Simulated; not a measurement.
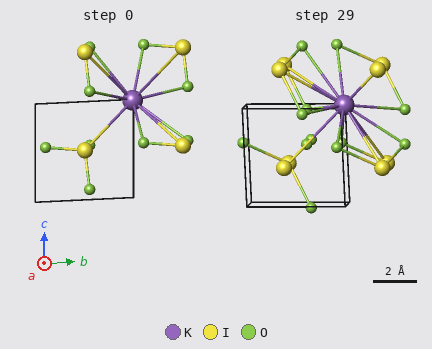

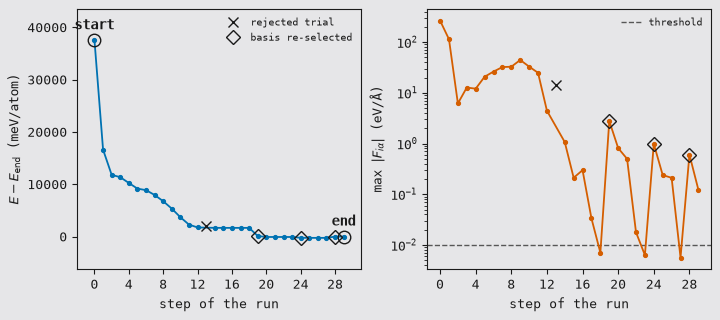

First and last geometry of a relaxation of crystalline KIO3 (set up in R3m), with the history of the run. Style: ball-and-stick. Shown: the cell of the calculation, along the a axis.

Theory: DFT PBE, scalar-relativistic, plane waves, PAW; settings changed.

The input:
```yaml
crystal:
  lattice:
    - [3.1802965236, 1.836145054, 2.796074172]
    - [-3.1802965236, 1.836145054, 2.796074172]
    - [0.0, -3.672290108, 2.796074172]
  atoms:
    - { symbol: K, position: [-0.0089812062, -0.0089812062, -0.0089812062] }
    - { symbol: I, position: [0.5048088599, 0.5048088599, 0.5048088599] }
    - { symbol: O, position: [0.552848948, 0.1033744504, 0.552848948] }
    - { symbol: O, position: [0.552848948, 0.552848948, 0.1033744504] }
    - { symbol: O, position: [0.1033744504, 0.552848948, 0.552848948] }
basis:
  ecutwfc: 30
kpoints:
  mp_grid: { grid: [6, 6, 6] }
hamiltonian:
  xc: pbe
scf:
  occupations: { method: gaussian, width: 0.02 }
  max_iter: 100
output:
  forces: true
  eigenvalues: true
  stress: true
relax:
  adjacent_minimum: "off"
  f_tol: 0.01
  max_steps: 30
  cell: { stress_tol: 0.1, fix: [volume] }
```

Launched with:
```bash
dft run input.yaml --threads 1 --pin off --max-ram 2560MiB --backend cpu --events-out ev --progress --plain --runs-dir out
```

Q: Did the run converge, and what did it change?

A: The relaxation stopped without meeting its thresholds, so the last structure isn't shown to be converged. The input was poor on purpose: a cutoff far too low. The largest moves relative to the cell, 0.83 Å, are those of O3, O4 and O5. O3 goes along [2 −3 2]. By element the largest moves are O 0.83 Å, I 0.67 Å, K 0.37 Å. The drawn cell changes at constant volume: a = b = c 4.616 → 4.615 Å (0.0 %), α 87.1° → 92.6°, β 87.1° → 92.6°, γ 87.1° → 92.6°. Near-neighbour distances that change, for instance: K1–I2 4.310 → 2.875 Å, I2–O3 1.858 → 2.554 Å, K1–I2 (another image) 4.078 → 4.750 Å, K1–I2 (another image) 3.890 → 4.440 Å. Bond angles that change, for instance: K1–I2–O4 130.2° → 174.8°, I2–K1–O5 155.8° → 125.3°, O3–I2–O4 100.6° → 120.0°. The space group stays R3m (No. 160). The energy falls by 37523 meV per atom in 25 accepted moves (29 points after the start). The largest force component goes from 270 to 0.12 eV/Å. The pressure goes from −1077.35 to −1175.27 GPa. The line search rejected the trial step at point 13 of the run, counted from 0. At 3 points the geometry stayed and the basis and grid were re-selected for the new cell (energy shift of 1552 meV per atom at most each time). The run took 19 s on 1 thread of Arm Neoverse V2 (shared host), peak memory 0.27 GiB.

```tsv
step	E − E(0), meV/atom	largest force component, eV/Å	pressure, GPa	note
0	0.00	265.5763	-1077.35	
1	-20896.79	114.0603	-1131.03	
2	-25708.29	6.1690	-1142.22	
3	-26157.76	12.7246	-1142.37	
4	-27267.58	12.0671	-1143.27	
5	-28346.20	20.7319	-1142.76	
6	-28634.59	26.2308	-1139.92	
7	-29560.18	32.1996	-1146.15	
8	-30755.23	32.6896	-1152.09	
9	-32170.49	44.3815	-1157.95	
10	-33815.30	32.9020	-1165.43	
11	-35226.26	24.8314	-1170.45	
12	-35766.25	4.4347	-1173.07	
13	-35444.99	13.9561	-1174.39	rejected
14	-35844.87	1.0697	-1173.69	
15	-35847.80	0.2117	-1173.80	
16	-35847.83	0.2983	-1173.81	
17	-35847.93	0.0333	-1173.84	
18	-35847.94	0.0070	-1173.84	
19	-37400.22	2.7850	-1175.79	same geometry, new basis
20	-37587.28	0.8114	-1175.38	
21	-37587.64	0.4990	-1175.28	
22	-37587.91	0.0178	-1175.33	
23	-37587.91	0.0063	-1175.33	
24	-37740.02	0.9823	-1175.48	same geometry, new basis
25	-37757.72	0.2386	-1175.23	
26	-37757.79	0.2110	-1175.25	
27	-37757.85	0.0056	-1175.24	
28	-37517.64	0.6040	-1175.38	same geometry, new basis
29	-37523.46	0.1237	-1175.27
```

Limits of the set-up: the cutoff lies below the recommended one.
